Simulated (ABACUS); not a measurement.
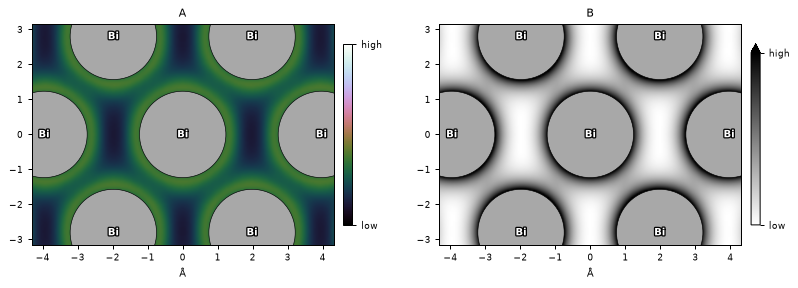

Bi: 2 fields on the (101) plane of the conventional cell, with unlabelled colour scales. Grey discs cover the atomic cores.

Space group Im-3m; a cell that goes back to a database of computed crystals (as listed there, or changed since), not necessarily the ambient phase; computed pressure about 3 GPa in this cell.

Theory: Kohn-Sham DFT of a periodic cell, PBE, SPMS ONCV 1.0 PBE in ABACUS 3.10.1.

> The panels show electron localisation function and valence pseudo-density in some order. Assign them.

Panel A: electron localisation function. Panel B: valence pseudo-density. From the grid: Bi–Bi (3.43 Å): the density is about 0.15 e/Å³ at the midpoint; the ELF is about 0.25 at the midpoint; no localised pair shows between them.

Run time: the PBE band structure behind this took 3.1 s of wall time on 4 MPI ranks of Intel Xeon Platinum 8488C (Sapphire Rapids). The host was shared, so the time is rough.
